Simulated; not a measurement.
# Geometry relaxation of CsFe$_{2}$As$_{2}$ (part 1 of 3)

CsFe$_{2}$As$_{2}$ (5 atoms in the cell), computed with DFT r2SCAN, scalar-relativistic, plane waves, PAW, spin-polarised.

The structure derives from a Materials Project entry. Figures and captions count atoms from 1; the log counts them from 0 in places.

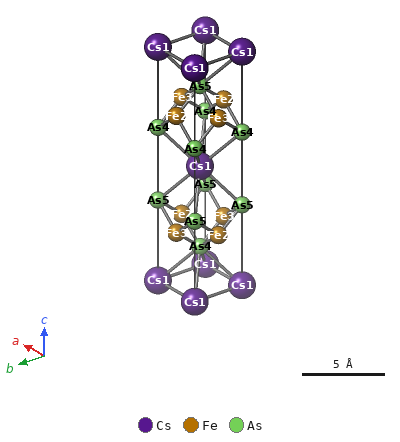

Figure 1. The structure as given in the input (ball-and-stick view of the cell 2 times as large as that of the calculation, set on its symmetry axes, seen at an oblique angle; atoms are numbered from 1 in the order of the input).

### The input
```yaml
crystal:
  lattice:
    - [-1.8358357573, 1.8358357573, 8.0064421533]
    - [1.8358357573, -1.8358357573, 8.0064421533]
    - [1.8358357573, 1.8358357573, -8.0064421533]
  atoms:
    - { symbol: Cs, position: [0.0, 0.0, 0.0] }
    - { symbol: Fe, position: [0.75, 0.25, 0.5], spin: 1.91 }
    - { symbol: Fe, position: [0.25, 0.75, 0.5], spin: 1.91 }
    - { symbol: As, position: [0.65563212, 0.65563212, 0.0], spin: -0.15 }
    - { symbol: As, position: [0.34436788, 0.34436788, 0.0], spin: -0.15 }
basis:
  ecutwfc: 500
kpoints:
  mp_grid: { grid: [14, 14, 14] }
hamiltonian:
  xc: r2scan
scf:
  occupations: { method: gaussian, width: 0.1 }
output:
  forces: true
  stress: true
  eigenvalues: true
  populations: true
  write_density: true
  write_potential: true
  elf: true
  volumetric_format: npy
magnetization:
  spin_polarized: true
relax:
  adjacent_minimum: "off"
  f_tol: 0.005
  max_steps: 80
  cell: { stress_tol: 0.05 }
```

Hardware: 2 threads of Intel Xeon @ 2.50GHz (Skylake/Cascade Lake), 189 GiB of memory available, shared host.

Launch command:
```bash
dft run input.yaml --threads 2 --pin off --max-ram 5120MiB --backend cpu --events-out ev --progress --plain --runs-dir out
```

### What the program printed
```
basis.fft_grid_basis auto: the FFT boxes are laid along the combinations [[1, -1, 0], [0, 1, 0], [1, 0, 1]] of the cell's own vectors, 5.193, 8.417 and 3.672 Å long. The dense box has 40×64×27 points. Along the cell's own vectors, as sized, it would have 64×64×64, 3.79 times as many. Of the 16 symmetry operations that the crystal satisfies within crystal.symmetry.tolerance (time reversal apart; of a slab, those that keep its plane) the dense box along the cell's own vectors carries 16, and the one as laid loses 14 of those. basis.fft_grid_basis: typed keeps the cell's own vectors: state it where this run's energies or levels are differenced outside the engine with another run's, or held beside a run that keeps those vectors. Those combinations have planes normal to reciprocal vector 3, as the cell's own vectors have. Each planar average written beside output.write_density, output.write_potential has a row for each plane of the box: 27. The volumetric files lie along those combinations, not along the cell's own vectors: a cube or XSF file states them, and fields.json those of NumPy files.
Engine: dft, x86_64-unknown-linux-gnu
Pseudopotentials: kind: paw
Pseudopotential: Cs, paw, valence charge 9, recommended cutoff 500 eV (meta_gga), Cs.paw
Pseudopotential: Fe, paw, valence charge 16, recommended cutoff 500 eV (meta_gga), Fe.paw
Pseudopotential: As, paw, valence charge 15, recommended cutoff 500 eV (meta_gga), As.paw
Functional definition: r2SCAN
  parameter k0 = 0.174
  parameter k1 = 0.065
  parameter a1 = 4.9479
  exchange = r2scan_x(k0 = k0, k1 = k1, a1 = a1)
  correlation = r2scan_c
Crystal: 5 atoms, lattice volume = 107.936 Å³
Basis set: ecut = 500 eV, 2737 PW (Γ), FFT grids on a1−a2, a2, a1+a3, exchange–correlation on 160×256×108 points (64 copies of the dense FFT grid, shifted against one another)
Bands: 46, of which v1, the nominal top of the filled ones, is band 36 counted from 1 (35 counted from 0)
Symmetry: 16 space group operations
Space group: I4/mmm (ITA 139), of the structure as read, at distance tolerance 4.8e-5 Å
Magnetic group: BNS 139.531 (UNI 1191), of the structure as read, at distance tolerance 4.8e-5 Å
k-points: 244 of 2744
Non-local potential: Cs, projectors of the file, l = 0: 3, l = 1: 2, l = 2: 2, l = 3: 2
Non-local potential: Fe, projectors of the file, l = 0: 3, l = 1: 2, l = 2: 3, l = 3: 1
Non-local potential: As, projectors of the file, l = 0: 2, l = 1: 2, l = 2: 3, l = 3: 1
PAW form: soft (Blöchl's): semilocal exchange-correlation on the pseudo side does not see the compensation charge
PAW frozen core: Cs, regenerated for the run's functional (the file was generated under x = pbe(κ = 0.804, μ = 0.2195149727645171), c = pbe(β = 0.06672455060314922))
PAW frozen core: Fe, regenerated for the run's functional (the file was generated under x = pbe(κ = 0.804, μ = 0.2195149727645171), c = pbe(β = 0.06672455060314922))
PAW frozen core: As, regenerated for the run's functional (the file was generated under x = pbe(κ = 0.804, μ = 0.2195149727645171), c = pbe(β = 0.06672455060314922))
PAW one-centre angular grid: Cs, 302 points (default); XC on 160 Gauss nodes
PAW one-centre angular grid: Fe, 590 points (default); XC on 160 Gauss nodes
PAW one-centre angular grid: As, 590 points (default); XC on 160 Gauss nodes
Initial density: superposition of atomic densities (chi_scale 0.1, normalization cell, long waves kept (reshape's long-wave potential 0.15 eV rms))
Starting moments: Σ|m| = 4.12 μB on 4 of 5 sites
Initial wavefunctions: pseudopotential atomic-orbital guess
Functional: x = r2scan, c = r2scan; τ floored in thin density (d = 2e-4 eV/Å³)
SCF iter   1: F=—  HF=-24384.617634 eV  |F-HF|=—  |Δ(HF+E_count)|=         —  Δρ=3.07e-2 (↑2.04e-2 ↓3.07e-2)  dr2=3.60e0  dr2_τ=1.44e-2  dr2_m=3.15e-1  M=3.572 μB ∫|m|=4.285 μB  β_m=1.00  ethr=3.10e-3  ⟨swp⟩=7.2  Hψ=88590  notcnv=0  defer=76
Mixer restart at iter 1: flushing history
preconditioner: auto → Kerker (q_TF=auto, 2.544 Å⁻¹)  [metal: Δε(μ)=0.006 eV  Ē_g=8.386 eV  σ=0.100 eV  W_gap=0.03  n_scr=34 (ndim 8)  ℏωp=20.5 eV  f_vac=0.002  D(μ)=3.30/eV (n_scr^D=20)]
spin=Collinear: Kerker preconditioning applied to the charge; magnetization (m = ρ↑ − ρ↓) channel mixes plain (no charge-response kernel on spin).
SCF iter   2: F=—  HF=-24385.756661 eV  |F-HF|=—  |Δ(HF+E_count)|=    1.14e0  Δρ=1.52e-2 (↑1.38e-2 ↓1.52e-2)  dr2=1.96e0  dr2_τ=1.94e-3  dr2_m=1.00e-2  M=3.455 μB ∫|m|=4.359 μB  β_m=1.00  ethr=3.10e-3  ⟨swp⟩=2.0  Hψ=29371  notcnv=0  defer=1789  κ⁻¹=1.0e0(r=1)
SCF iter   3: F=—  HF=-24387.297291 eV  |F-HF|=—  |Δ(HF+E_count)|=    1.54e0  Δρ=1.06e-2 (↑9.25e-3 ↓1.06e-2)  dr2=7.20e-1  dr2_τ=2.01e-3  dr2_m=8.44e-3  M=3.265 μB ∫|m|=4.381 μB  β_m=1.00  ethr=2.76e-3  ⟨swp⟩=2.0  Hψ=26384  notcnv=0  defer=1789  κ⁻¹=1.0e-1(r=2)
SCF iter   4: F=—  HF=-24387.955803 eV  |F-HF|=—  |Δ(HF+E_count)|=   6.59e-1  Δρ=4.16e-3 (↑4.16e-3 ↓3.75e-3)  dr2=9.91e-2  dr2_τ=3.26e-4  dr2_m=6.14e-4  M=3.091 μB ∫|m|=4.368 μB  β_m=1.00  ethr=1.01e-3  ⟨swp⟩=2.9  Hψ=42790  notcnv=0  defer=1895  κ⁻¹=1.1e-2(r=3)
SCF iter   5: F=—  HF=-24387.922962 eV  |F-HF|=—  |Δ(HF+E_count)|=         —  Δρ=3.61e-3 (↑3.61e-3 ↓3.12e-3)  dr2=3.80e-2  dr2_τ=2.18e-4  dr2_m=4.88e-3  M=3.020 μB ∫|m|=4.260 μB  β_m=1.00  ethr=1.40e-4  ⟨swp⟩=2.1  Hψ=30086  notcnv=0  defer=1883
Mixer restart at iter 5: flushing history
SCF iter   6: F=—  HF=-24387.941584 eV  |F-HF|=—  |Δ(HF+E_count)|=   1.86e-2  Δρ=2.25e-3 (↑2.25e-3 ↓2.02e-3)  dr2=2.55e-2  dr2_τ=1.23e-4  dr2_m=2.87e-4  M=3.019 μB ∫|m|=4.231 μB  β_m=1.00  ethr=5.36e-5  ⟨swp⟩=1.9  Hψ=24469  notcnv=0  defer=1883  κ⁻¹=1.0e0(r=1)
SCF iter   7: F=—  HF=-24387.973072 eV  |F-HF|=—  |Δ(HF+E_count)|=   3.15e-2  Δρ=1.52e-3 (↑1.30e-3 ↓1.52e-3)  dr2=1.35e-2  dr2_τ=6.20e-5  dr2_m=5.47e-5  M=3.025 μB ∫|m|=4.207 μB  β_m=1.00  ethr=3.59e-5  ⟨swp⟩=2.1  Hψ=37625  notcnv=0  defer=1883  κ⁻¹=8.9e-2(r=2)
SCF iter   8: F=—  HF=-24387.984427 eV  |F-HF|=—  |Δ(HF+E_count)|=   1.14e-2  Δρ=1.03e-3 (↑9.92e-4 ↓1.03e-3)  dr2=1.02e-2  dr2_τ=2.54e-5  dr2_m=4.80e-6  M=3.030 μB ∫|m|=4.208 μB  β_m=1.00  ethr=1.90e-5  ⟨swp⟩=2.0  Hψ=30085  notcnv=0  defer=1883  κ⁻¹=9.3e-3(r=3)
SCF iter   9: F=—  HF=-24387.987160 eV  |F-HF|=—  |Δ(HF+E_count)|=   2.73e-3  Δρ=6.09e-4 (↑3.89e-4 ↓6.09e-4)  dr2=2.65e-3  dr2_τ=1.00e-5  dr2_m=6.62e-5  M=3.034 μB ∫|m|=4.220 μB  β_m=1.00  ethr=1.43e-5  ⟨swp⟩=2.0  Hψ=30061  notcnv=0  defer=1883  κ⁻¹=1.8e-3(r=4)
SCF iter  10: F=—  HF=-24387.986973 eV  |F-HF|=—  |Δ(HF+E_count)|=   1.88e-4  Δρ=5.02e-4 (↑4.18e-4 ↓5.02e-4)  dr2=1.47e-3  dr2_τ=7.45e-6  dr2_m=3.76e-6  M=3.033 μB ∫|m|=4.210 μB  β_m=1.00  ethr=3.74e-6  ⟨swp⟩=1.1  Hψ=24947  notcnv=0  defer=1882  κ⁻¹=1.0e-3(r=5)
SCF iter  11: F=—  HF=-24387.987231 eV  |F-HF|=—  |Δ(HF+E_count)|=   2.58e-4  Δρ=2.08e-4 (↑2.08e-4 ↓1.51e-4)  dr2=2.35e-4  dr2_τ=1.12e-6  dr2_m=1.01e-5  M=3.026 μB ∫|m|=4.194 μB  β_m=1.00  ethr=2.07e-6  ⟨swp⟩=2.0  Hψ=33458  notcnv=0  defer=1882  κ⁻¹=4.8e-4(r=6)
SCF iter  12: F=—  HF=-24387.987283 eV  |F-HF|=—  |Δ(HF+E_count)|=   5.21e-5  Δρ=1.44e-4 (↑1.42e-4 ↓1.44e-4)  dr2=1.04e-4  dr2_τ=3.77e-7  dr2_m=8.85e-7  M=3.024 μB ∫|m|=4.199 μB  β_m=1.00  ethr=3.31e-7  ⟨swp⟩=2.0  Hψ=28476  notcnv=0  defer=1882  κ⁻¹=4.0e-4(r=7)
SCF iter  13: F=—  HF=-24387.987334 eV  |F-HF|=—  |Δ(HF+E_count)|=   5.13e-5  Δρ=8.79e-5 (↑8.79e-5 ↓8.54e-5)  dr2=1.45e-5  dr2_τ=1.76e-7  dr2_m=4.36e-6  M=3.024 μB ∫|m|=4.205 μB  β_m=1.00  ethr=1.46e-7  ⟨swp⟩=2.0  Hψ=39932  notcnv=0  defer=1882  κ⁻¹=1.9e-4(r=8)
SCF iter  14: F=—  HF=-24387.987338 eV  |F-HF|=—  |Δ(HF+E_count)|=   3.78e-6  Δρ=3.72e-5 (↑3.72e-5 ↓3.07e-5)  dr2=3.35e-6  dr2_τ=3.77e-8  dr2_m=1.02e-7  M=3.024 μB ∫|m|=4.201 μB  β_m=1.00  ethr=2.05e-8  ⟨swp⟩=2.0  Hψ=39994  notcnv=0  defer=1882  κ⁻¹=5.1e-5(r=8)
SCF iter  15: F=—  HF=-24387.987335 eV  |F-HF|=—  |Δ(HF+E_count)|=   2.76e-6  Δρ=2.51e-5 (↑2.51e-5 ↓2.34e-5)  dr2=1.23e-6  dr2_τ=1.38e-8  dr2_m=1.81e-8  M=3.025 μB ∫|m|=4.200 μB  β_m=1.00  ethr=4.72e-9  ⟨swp⟩=2.0  Hψ=35216  notcnv=0  defer=1882  κ⁻¹=6.1e-5(r=8)
SCF iter  16: F=—  HF=-24387.987338 eV  |F-HF|=—  |Δ(HF+E_count)|=   2.55e-6  Δρ=1.25e-5 (↑1.02e-5 ↓1.25e-5)  dr2=3.62e-7  dr2_τ=2.83e-9  dr2_m=1.59e-8  M=3.024 μB ∫|m|=4.200 μB  β_m=1.00  ethr=1.73e-9  ⟨swp⟩=2.0  Hψ=39847  notcnv=0  defer=1882  κ⁻¹=3.8e-5(r=8)
SCF iter  17: F=—  HF=-24387.987339 eV  |F-HF|=—  |Δ(HF+E_count)|=   1.65e-6  Δρ=7.88e-6 (↑7.88e-6 ↓6.99e-6)  dr2=2.44e-7  dr2_τ=9.32e-10  dr2_m=4.14e-9  M=3.024 μB ∫|m|=4.200 μB  β_m=1.00  ethr=5.10e-10  ⟨swp⟩=2.0  Hψ=39879  notcnv=0  defer=1882  κ⁻¹=1.1e-5(r=8)
SCF iter  18: F=—  HF=-24387.987340 eV  |F-HF|=—  |Δ(HF+E_count)|=   3.16e-7  Δρ=4.96e-6 (↑4.96e-6 ↓4.04e-6)  dr2=6.54e-8  dr2_τ=3.83e-10  dr2_m=4.28e-9  M=3.024 μB ∫|m|=4.200 μB  β_m=1.00  ethr=3.44e-10  ⟨swp⟩=2.0  Hψ=39929  notcnv=0  defer=1882  κ⁻¹=4.0e-6(r=8)
SCF iter  19: F=-24387.987340 eV  HF=-24387.987340 eV  |F-HF|=2.81e-9  |Δ(HF+E_count)|=   1.72e-9  Δρ=5.60e-6 (↑5.60e-6 ↓4.53e-6)  dr2=8.57e-8  dr2_τ=3.81e-10  dr2_m=9.01e-10  M=3.024 μB ∫|m|=4.200 μB  ethr=9.21e-11  ⟨swp⟩=12.4  Hψ=152148  notcnv=0
SCF 1 converged in 19 iterations: F = -24387.987340 eV  dr2 = 8.57e-8
  greatest PAW one-centre occupation: 1.003 electrons in one spin orbital (limit 2), on the Fe atom at site 2 (counted from 0), in its partial waves of l = 1
relax step   1: F+E_penalty+E_count = -24387.98733980 eV  Δ(F+E_penalty+E_count) = +0.000e0 eV  max|allowed force component| = 2.552e-3 eV/Å  Δτ_max = 0.0000 Å  P = +0.175 GPa  Ω = 107.936 Å³  (19 SCF iters, dr2 threshold 1.00e-7 eV, accepted)
Crystal: 5 atoms, lattice volume = 108.199 Å³
Initial density: handed on by an earlier stage of this run
Starting moments: Σ|m| = 4.12 μB on 4 of 5 sites; this step starts from the density that it was given
Initial wavefunctions: those handed on with the density
iter 1 solved again at ethr=1.37e-7 eV; its pass at ethr=3.10e-3 eV (dr2=9.76e-5 eV) is discarded
SCF iter   1: F=—  HF=-24387.987243 eV  |F-HF|=—  |Δ(HF+E_count)|=         —  Δρ=2.79e-4 (↑2.79e-4 ↓1.55e-4)  dr2=1.23e-4  dr2_τ=6.57e-5  dr2_m=1.45e-5  M=3.027 μB ∫|m|=4.206 μB  β_m=1.00  ethr=1.37e-7  ⟨swp⟩=2.0  Hψ=94582  notcnv=0
preconditioner: auto → Kerker (q_TF=auto, 1.960 Å⁻¹)  [metal: Δε(μ)=0.004 eV  Ē_g=8.733 eV  σ=0.100 eV  W_gap=0.02  n_scr=12 (ndim 8)  ℏωp=20.5 eV  f_vac=0.013  D(μ)=2.79/eV (n_scr^D=20)]
spin=Collinear: Kerker preconditioning applied to the charge; magnetization (m = ρ↑ − ρ↓) channel mixes plain (no charge-response kernel on spin).
SCF iter   2: F=—  HF=-24387.987552 eV  |F-HF|=—  |Δ(HF+E_count)|=   3.09e-4  Δρ=1.04e-4 (↑1.04e-4 ↓8.88e-5)  dr2=3.11e-5  dr2_τ=5.62e-7  dr2_m=3.57e-6  M=3.025 μB ∫|m|=4.204 μB  β_m=1.00  ethr=1.37e-7  ⟨swp⟩=2.0  Hψ=39894  notcnv=0  κ⁻¹=1.0e0(r=1)
SCF iter   3: F=—  HF=-24387.987558 eV  |F-HF|=—  |Δ(HF+E_count)|=   6.23e-6  Δρ=5.89e-5 (↑5.89e-5 ↓5.72e-5)  dr2=2.04e-5  dr2_τ=4.53e-8  dr2_m=8.98e-8  M=3.025 μB ∫|m|=4.204 μB  β_m=1.00  ethr=4.37e-8  ⟨swp⟩=1.0  Hψ=22448  notcnv=0  κ⁻¹=2.0e-2(r=2)
SCF iter   4: F=—  HF=-24387.987563 eV  |F-HF|=—  |Δ(HF+E_count)|=   4.42e-6  Δρ=3.13e-5 (↑2.45e-5 ↓3.13e-5)  dr2=5.82e-6  dr2_τ=1.69e-8  dr2_m=1.50e-7  M=3.025 μB ∫|m|=4.204 μB  β_m=1.00  ethr=2.88e-8  ⟨swp⟩=2.1  Hψ=27312  notcnv=0  κ⁻¹=5.0e-3(r=3)
SCF iter   5: F=—  HF=-24387.987565 eV  |F-HF|=—  |Δ(HF+E_count)|=   2.54e-6  Δρ=1.51e-5 (↑1.51e-5 ↓1.43e-5)  dr2=1.23e-6  dr2_τ=2.93e-9  dr2_m=5.67e-9  M=3.026 μB ∫|m|=4.204 μB  β_m=1.00  ethr=8.19e-9  ⟨swp⟩=2.0  Hψ=30432  notcnv=0  κ⁻¹=2.9e-4(r=4)
SCF iter   6: F=—  HF=-24387.987566 eV  |F-HF|=—  |Δ(HF+E_count)|=   3.38e-7  Δρ=7.47e-6 (↑7.22e-6 ↓7.47e-6)  dr2=3.85e-7  dr2_τ=1.12e-9  dr2_m=7.94e-9  M=3.026 μB ∫|m|=4.204 μB  β_m=1.00  ethr=1.73e-9  ⟨swp⟩=2.0  Hψ=30405  notcnv=0  κ⁻¹=1.3e-4(r=5)
SCF iter   7: F=—  HF=-24387.987566 eV  |F-HF|=—  |Δ(HF+E_count)|=   2.35e-7  Δρ=5.48e-6 (↑5.48e-6 ↓3.58e-6)  dr2=1.02e-7  dr2_τ=3.50e-10  dr2_m=2.59e-9  M=3.026 μB ∫|m|=4.205 μB  β_m=1.00  ethr=5.42e-10  ⟨swp⟩=2.0  Hψ=35134  notcnv=0  κ⁻¹=3.3e-5(r=6)
SCF iter   8: F=-24387.987566 eV  HF=-24387.987566 eV  |F-HF|=1.85e-8  |Δ(HF+E_count)|=   4.06e-9  Δρ=1.63e-6 (↑1.61e-6 ↓1.63e-6)  dr2=3.48e-8  dr2_τ=6.39e-11  dr2_m=6.48e-10  M=3.026 μB ∫|m|=4.205 μB  ethr=1.44e-10  ⟨swp⟩=5.6  Hψ=124005  notcnv=0
SCF 2 converged in 8 iterations: F = -24387.987566 eV  dr2 = 3.48e-8
relax step   2: F+E_penalty+E_count = -24387.98756582 eV  Δ(F+E_penalty+E_count) = -2.260e-4 eV  max|allowed force component| = 4.230e-4 eV/Å  Δτ_max = 0.0018 Å  P = +0.047 GPa  Ω = 108.199 Å³  energy of the carried Pulay correction = -9.317e-5 eV  (8 SCF iters, dr2 threshold 1.53e-7 eV, accepted)
Crystal: 5 atoms, lattice volume = 108.307 Å³
iter 1 solved again at ethr=5.64e-8 eV; its pass at ethr=3.10e-3 eV (dr2=4.00e-5 eV) is discarded
SCF iter   1: F=—  HF=-24387.987419 eV  |F-HF|=—  |Δ(HF+E_count)|=         —  Δρ=1.60e-4 (↑1.60e-4 ↓1.08e-4)  dr2=5.42e-5  dr2_τ=3.16e-5  dr2_m=4.71e-6  M=3.027 μB ∫|m|=4.207 μB  β_m=1.00  ethr=5.64e-8  ⟨swp⟩=2.9  Hψ=94747  notcnv=0
preconditioner: auto → Kerker (q_TF=auto, 1.960 Å⁻¹)  [metal: Δε(μ)=0.001 eV  Ē_g=8.731 eV  σ=0.100 eV  W_gap=0.01  n_scr=12 (ndim 8)  ℏωp=20.5 eV  f_vac=0.013  D(μ)=2.79/eV (n_scr^D=20)]
spin=Collinear: Kerker preconditioning applied to the charge; magnetization (m = ρ↑ − ρ↓) channel mixes plain (no charge-response kernel on spin).
SCF iter   2: F=—  HF=-24387.987603 eV  |F-HF|=—  |Δ(HF+E_count)|=   1.84e-4  Δρ=6.39e-5 (↑6.39e-5 ↓5.87e-5)  dr2=1.77e-5  dr2_τ=2.15e-7  dr2_m=1.13e-6  M=3.026 μB ∫|m|=4.207 μB  β_m=1.00  ethr=5.64e-8  ⟨swp⟩=2.0  Hψ=39872  notcnv=0  κ⁻¹=1.0e0(r=1)
SCF iter   3: F=—  HF=-24387.987604 eV  |F-HF|=—  |Δ(HF+E_count)|=   1.66e-6  Δρ=3.96e-5 (↑3.96e-5 ↓3.88e-5)  dr2=1.15e-5  dr2_τ=2.26e-8  dr2_m=3.19e-8  M=3.026 μB ∫|m|=4.207 μB  β_m=1.00  ethr=2.50e-8  ⟨swp⟩=1.0  Hψ=22448  notcnv=0  κ⁻¹=2.5e-2(r=2)
SCF iter   4: F=—  HF=-24387.987605 eV  |F-HF|=—  |Δ(HF+E_count)|=   1.02e-6  Δρ=1.97e-5 (↑1.47e-5 ↓1.97e-5)  dr2=2.49e-6  dr2_τ=7.33e-9  dr2_m=8.30e-8  M=3.026 μB ∫|m|=4.207 μB  β_m=1.00  ethr=1.62e-8  ⟨swp⟩=1.9  Hψ=26064  notcnv=0  κ⁻¹=6.7e-3(r=3)
SCF iter   5: F=—  HF=-24387.987606 eV  |F-HF|=—  |Δ(HF+E_count)|=   7.53e-7  Δρ=1.01e-5 (↑1.01e-5 ↓9.81e-6)  dr2=5.94e-7  dr2_τ=1.64e-9  dr2_m=4.23e-9  M=3.026 μB ∫|m|=4.207 μB  β_m=1.00  ethr=3.51e-9  ⟨swp⟩=2.0  Hψ=30188  notcnv=0  κ⁻¹=5.8e-4(r=4)
SCF iter   6: F=—  HF=-24387.987606 eV  |F-HF|=—  |Δ(HF+E_count)|=   2.91e-7  Δρ=5.31e-6 (↑4.57e-6 ↓5.31e-6)  dr2=1.86e-7  dr2_τ=4.47e-10  dr2_m=4.57e-9  M=3.026 μB ∫|m|=4.207 μB  β_m=1.00  ethr=8.37e-10  ⟨swp⟩=2.0  Hψ=30523  notcnv=0  κ⁻¹=1.9e-4(r=5)
SCF iter   7: F=—  HF=-24387.987606 eV  |F-HF|=—  |Δ(HF+E_count)|=   1.38e-7  Δρ=3.79e-6 (↑3.79e-6 ↓2.77e-6)  dr2=4.28e-8  dr2_τ=2.85e-10  dr2_m=1.35e-9  M=3.027 μB ∫|m|=4.207 μB  β_m=1.00  ethr=2.62e-10  ⟨swp⟩=2.0  Hψ=35191  notcnv=0  κ⁻¹=6.0e-5(r=6)
SCF iter   8: F=—  HF=-24387.987606 eV  |F-HF|=—  |Δ(HF+E_count)|=   1.12e-8  Δρ=1.51e-6 (↑1.51e-6 ↓1.35e-6)  dr2=1.53e-8  dr2_τ=6.74e-11  dr2_m=4.23e-10  M=3.027 μB ∫|m|=4.207 μB  β_m=1.00  ethr=6.03e-11  ⟨swp⟩=2.0  Hψ=35137  notcnv=0  κ⁻¹=3.2e-5(r=7)
SCF iter   9: F=-24387.987606 eV  HF=-24387.987606 eV  |F-HF|=3.67e-9  |Δ(HF+E_count)|=   3.15e-9  Δρ=1.54e-6 (↑1.24e-6 ↓1.54e-6)  dr2=7.07e-9  dr2_τ=2.79e-11  dr2_m=2.37e-10  M=3.027 μB ∫|m|=4.207 μB  ethr=2.16e-11  ⟨swp⟩=5.0  Hψ=119408  notcnv=0
SCF 3 converged in 9 iterations: F = -24387.987606 eV  dr2 = 7.07e-9
relax step   3: F+E_penalty+E_count = -24387.98760646 eV  Δ(F+E_penalty+E_count) = -4.064e-5 eV  max|allowed force component| = 2.016e-3 eV/Å  Δτ_max = 0.0003 Å  P = -0.017 GPa  Ω = 108.307 Å³  energy of the carried Pulay correction = -1.323e-4 eV  (9 SCF iters, dr2 threshold 1.93e-8 eV, accepted)
Initial wavefunctions: pseudopotential atomic-orbital guess (no wavefunctions were taken with the density)
iter 1 solved again at ethr=2.92e-7 eV; its pass at ethr=3.10e-3 eV (dr2=2.07e-4 eV) is discarded
```

Time and hardware: the r2SCAN cell relaxation behind this (5 atoms in its input) took 29 min of wall time on 2 threads of Intel Xeon at 2.5 GHz (Skylake/Cascade Lake). The machine was shared with other jobs. The program was a development build.
